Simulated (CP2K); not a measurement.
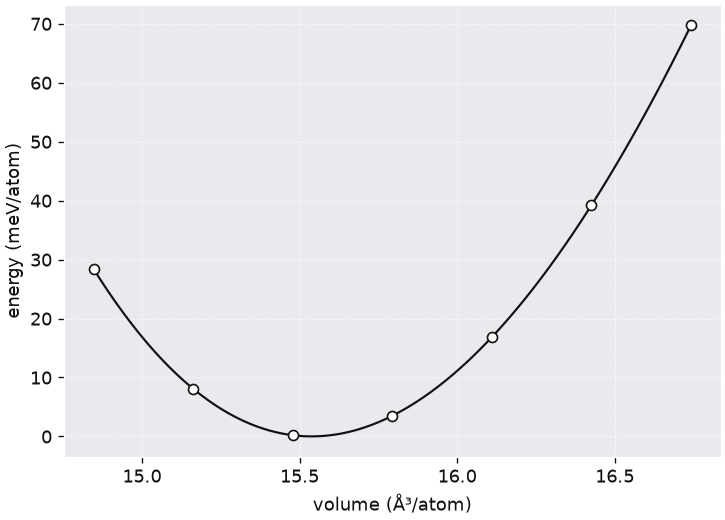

The picture above shows the energy against volume for TaRu, space group P4/mmm (No. 123).

Starting cell:
```cif
data_structure
_symmetry_space_group_name_H-M 'P 1'
_symmetry_Int_Tables_number 1
_cell_length_a 3.0530
_cell_length_b 3.0530
_cell_length_c 3.3890
_cell_angle_alpha 90.000
_cell_angle_beta 90.000
_cell_angle_gamma 90.000
_cell_volume 31.59
loop_
_atom_site_label
_atom_site_type_symbol
_atom_site_fract_x
_atom_site_fract_y
_atom_site_fract_z
_atom_site_occupancy
Ta1 Ta 0.50000 0.50000 0.50000 1
Ru1 Ru 0.00000 0.00000 0.00000 1
```

How it was computed, with CP2K 2026.2: DFT in Gaussian orbitals with a plane-wave density, no spin polarisation; energies at scaled volumes of the given cell, shape and fractions fixed, counted from the fit's minimum, third-order Birch-Murnaghan fit. Level: PBEsol.

k mesh 9×9×8; occupations Fermi–Dirac; smearing width 0.05 eV; potentials GTH PBE with UZH TZVP basis; density cutoff 6123 eV; program settings ngrids 5, basis sets Ta TZVP-MOLOPT-PBE-GTH-q13, basis sets Ru TZVP-MOLOPT-PBE-GTH-q16, cutoff ry 450 Ry, rel cutoff ry 60 Ry.

From this curve and the settings, what does the calculation give for the pressure at the same points?

The pressure falls from 13.68 GPa at volume 14.85 Å³/atom to −17.39 GPa at 16.74 Å³/atom, and changes sign near 15.54 Å³/atom.

```csv
volume (Å³/atom),pressure (GPa)
14.85,13.68
15.16,7.03
15.48,1.06
15.79,-4.32
16.11,-9.15
16.43,-13.49
16.74,-17.39
```

Keep in mind: the atomic fractions, and in a volume scan the shape, are frozen while scaling, which makes layered, chain and framework solids too stiff.

The PBEsol equation of state behind this (2 atoms in its input) needed 12 min of wall time on one thread of Arm Neoverse V2. The host was shared with other jobs.
